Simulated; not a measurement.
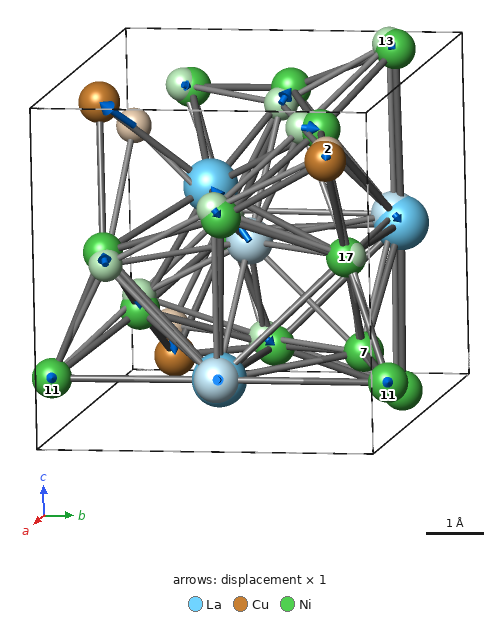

A relaxation of a defect cell of composition LaCuNi₄. The starting structure is drawn faded, the final one solid; blue arrows show the displacements, at their true length.

The picture is a ball-and-stick view of the cell of the calculation (origin shifted), seen slightly off an axis.

Atoms near the defect were shaken at random by about 0.03 Å in each direction, so part of the fall in energy undoes that.

Computed with DFT r2SCAN, scalar-relativistic, plane waves, PAW.

Input
```yaml
crystal:
  lattice:
    - [5.001618011, 2.9e-09, 3.9349785944]
    - [-2.500809008, 4.3315282561, 3.9349785944]
    - [-2.500809003, -4.331528259, 3.9349785944]
  atoms:
    - { symbol: La, position: [0.3241201648, 0.3320905501, 0.3272063239] }
    - { symbol: Cu, position: [0.6666666667, 0.6666666667, 0.6666666667] }
    - { symbol: Cu, position: [0.0, 0.0, 0.0] }
    - { symbol: Cu, position: [0.3359692202, -0.0013427105, 0.6643735252] }
    - { symbol: La, position: [0.6669171458, 0.3268630516, 0.0006293523] }
    - { symbol: La, position: [-0.0006810458, 0.6706552937, 0.33397391] }
    - { symbol: Ni, position: [0.3309309751, 0.6588026877, 0.0064205865], spin: 0.38 }
    - { symbol: Ni, position: [0.6689532371, 1.00233527, 0.3346616889], spin: 0.38 }
    - { symbol: Ni, position: [0.0030884611, 0.3413834301, 0.6549102543], spin: 0.38 }
    - { symbol: Ni, position: [0.3303512201, 0.4985490005, 0.6629939609], spin: 0.37 }
    - { symbol: Ni, position: [0.6658913905, 0.8333333333, 0.0007752762], spin: 0.37 }
    - { symbol: Ni, position: [0.9885394788, 0.1722560413, 0.3378924892], spin: 0.37 }
    - { symbol: Ni, position: [0.0007752762, 0.6658913905, 0.8333333333], spin: 0.37 }
    - { symbol: Ni, position: [0.3327339837, 1.0033613683, 0.1655455144], spin: 0.37 }
    - { symbol: Ni, position: [0.6699675772, 0.3277009462, 0.5017327051], spin: 0.37 }
    - { symbol: Ni, position: [0.165320066, 0.325154173, 1.0082450135], spin: 0.37 }
    - { symbol: Ni, position: [0.4984773703, 0.67852825, 0.3268684617], spin: 0.37 }
    - { symbol: Ni, position: [0.8333333333, 0.0007752762, 0.6658913905], spin: 0.37 }
basis:
  ecutwfc: 500
  xc_grid: 3
kpoints:
  mp_grid: { grid: [4, 4, 4], shift: [0.5, 0.5, 0.5] }
hamiltonian:
  xc: r2scan
scf:
  occupations: { method: gaussian, width: 0.05 }
  lower_state_search: "off"
output:
  forces: true
  stress: false
  eigenvalues: true
  populations: true
  write_density: true
  write_potential: true
  elf: true
  volumetric_format: npy
magnetization:
  spin_polarized: true
relax:
  adjacent_minimum: "off"
  f_tol: 0.03
  max_steps: 40
```

Run as
```bash
dft run input.yaml --threads 8 --pin off --max-ram 14336MiB --backend cpu --events-out ev --progress --plain --runs-dir out
```

**What happened in the run?**

The atom that moves furthest is La1 (1.23 Å along [−1 −3 3]). Largest moves by element: La 1.23 Å, Cu 0.94 Å, Ni 0.52 Å. The cell stays as it was. Among the contacts that change: La1–Cu3 5.007 → 3.269 Å, La1–Ni7 2.805 → 4.037 Å, La1–Ni16 2.338 → 3.301 Å, La1–Ni18 4.261 → 3.314 Å. New near contacts form, among them: Cu2–Cu4 (2.87 → 2.32 Å), Cu4–Ni11 (3.18 → 2.39 Å), Cu4–Ni14 (3.19 → 2.48 Å), Cu4–Ni18 (3.17 → 2.58 Å). Near contacts open, among them: La1–Ni7 (2.81 → 4.04 Å). After 10 geometry steps the energy has fallen by 2.886 eV per cell of the calculation. Largest force component: 1.8 eV/Å at the start, 0.0083 eV/Å at the end.

Limits of the set-up: the periodic images lie only 6.4 Å apart, so the values are limited by the cell's size.

Run time: the r2SCAN relaxation behind this (18 atoms in its input) took 21 min of wall time on 8 threads of Intel Xeon 6975P-C (Granite Rapids), with a peak memory of 5.7 GiB. The host was shared, so the time is rough. The program was a development build.
